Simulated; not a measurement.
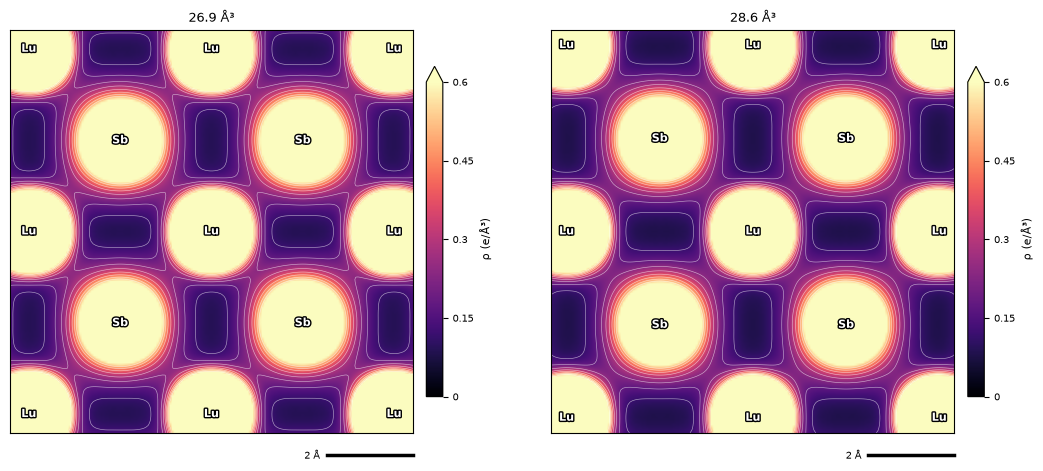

LuSb. The valence charge density (pseudo) of cells scaled evenly to different volumes (given per atom above each panel), on the (110) plane of each (indices in the axes of the cell below), at one length scale and on one colour scale.

A structure from a database of computed crystals, not necessarily the ambient phase.

Computed with Kohn-Sham DFT of a periodic cell, PBEsol, built-in PAW.

In a PAW calculation such maps are meaningful between the atoms, not at the nuclei.

The largest cell:

```
Lu Sb
1.0
     0.00000    3.05946    3.05946
     3.05946    0.00000    3.05946
     3.05946    3.05946    0.00000
Lu Sb
1 1
Direct
  0.00000 0.00000 0.00000
  0.50000 0.50000 0.50000
```

| volume (Å³/atom) | Lu–Sb contact in the plane (Å) | ρ at its midpoint (e/Å³) | pressure (GPa) | 
| --- | --- | --- | --- |
| 26.95 | 2.998 | 0.255 | 0.1 | 
| 28.08 | 3.039 | ? | ? | 
| 28.64 | 3.059 | 0.236 | −3.6 | 

> What values belong in the row with question marks?

Over the known rows ln ρ falls by 1.27 per Å of Lu–Sb distance (the line through the two), which gives 0.242 e/Å³ at 3.039 Å; the calculation gives 0.242 e/Å³. For the pressure, a straight line in volume between the neighbouring rows gives −2.4 GPa; the calculation gives −2.5.

Wall-clock times with 2 atoms in the input: PBEsol single point (2 runs), 2 s each; PBEsol band structure, 5 s. They ran on 2 threads of Arm Neoverse V2. Launch command: `dft run input.yaml --threads 2 --pin off --max-ram 5632MiB --backend cpu --events-out ev --progress --plain --runs-dir out`. This isn't a like-for-like benchmark. The hosts were shared, and the program was a development build.
